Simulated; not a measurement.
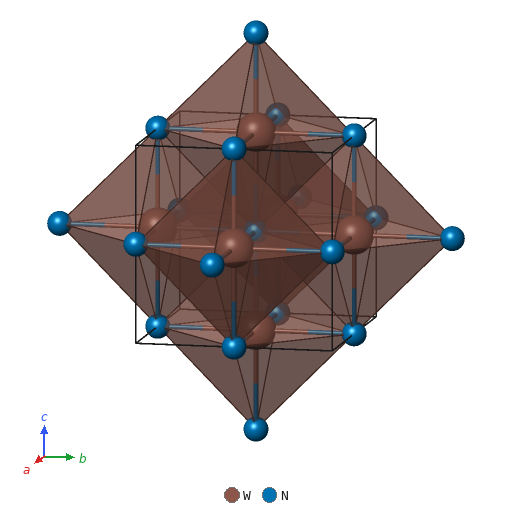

System: W₃N₄, space group Pm-3m (No. 221). The picture shows the cell.

The given structure:
```yaml
crystal:
  lattice:
    - [4.21614, 0.00000, 0.00000]
    - [0.00000, 4.21614, 0.00000]
    - [0.00000, 0.00000, 4.21614]
  atoms:
    - { symbol: W, position: [0.50000, 0.50000, 0.00000] }
    - { symbol: W, position: [0.00000, 0.50000, 0.50000] }
    - { symbol: W, position: [0.50000, 0.00000, 0.50000] }
    - { symbol: N, position: [0.50000, 0.50000, 0.50000] }
    - { symbol: N, position: [0.50000, 0.00000, 0.00000] }
    - { symbol: N, position: [0.00000, 0.50000, 0.00000] }
    - { symbol: N, position: [0.00000, 0.00000, 0.50000] }
```

Input of one of the runs behind the figure:
```
crystal:
  lattice:
    - [4.2161367374, 0.0, 0.0]
    - [0.0, 4.2161367374, 0.0]
    - [0.0, 0.0, 4.2161367374]
  atoms:
    - { symbol: W, position: [0.5, 0.5, 0.0] }
    - { symbol: W, position: [0.0, 0.5, 0.5] }
    - { symbol: W, position: [0.5, 0.0, 0.5] }
    - { symbol: "N", position: [0.5, 0.5, 0.5] }
    - { symbol: "N", position: [0.5, 0.0, 0.0] }
    - { symbol: "N", position: [0.0, 0.5, 0.0] }
    - { symbol: "N", position: [0.0, 0.0, 0.5] }
basis:
  ecutwfc: 420
kpoints:
  mp_grid: { grid: [8, 8, 8] }
hamiltonian:
  xc: pbe
scf:
  occupations: { method: gaussian, width: 0.1 }
output:
  forces: true
  stress: true
  eigenvalues: true
```

Launched with:
```bash
dft run input.yaml --threads 2 --pin off --max-ram 5120MiB --backend cpu --events-out ev --progress --plain --runs-dir out
```

Calculation: energy, stress and cell of a relaxed crystal along a series of strains, atoms and what the cell freedom names relaxed within the symmetry; plane waves with PAW datasets, Γ-centred k mesh; energies extrapolated to zero smearing. Level: PBE, no spin polarisation.

wave cutoff 420 eV; k mesh 8×8×8; occupations Gaussian; smearing width 0.1 eV; strain kind isotropic; cell freedom cell held, all vectors scaled.

Predict the energy change against strain. The strain takes the values −2, −1, 0, 1, 2 %.

The energy rises on both sides of the starting structure, which is therefore the lowest of these points. The energy change is 44.54 meV/atom at strain −2 % and 38.87 meV/atom at 2 %; the lowest computed point is at strain 0 % (0.00 meV/atom), and no other minimum shows. The solid is metallic at every point.

| strain (%) | energy change (meV/atom) |
| --- | --- |
| −2 | 44.54 |
| −1 | 10.71 |
| 0 | 0.00 |
| 1 | 10.09 |
| 2 | 38.87 |

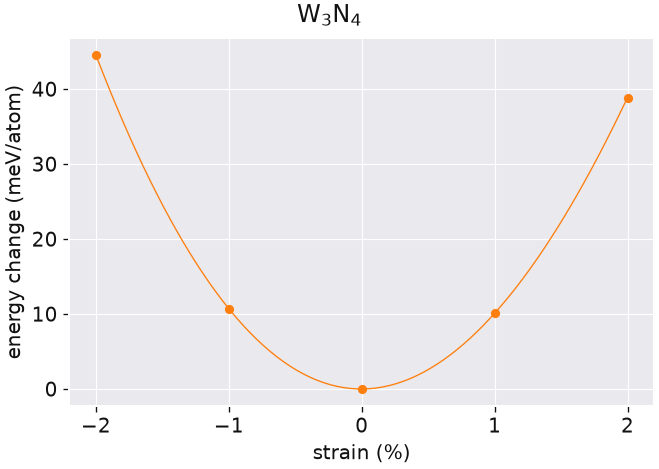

Run times: 5 timed runs behind this (PBE single point; inputs of 7 atoms) took 2.7 to 5.6 s of wall time each (median 3.1 s), on 2 threads of Intel Xeon Platinum 8259CL (Skylake/Cascade Lake). The hosts were shared with other jobs. The program was a development build.
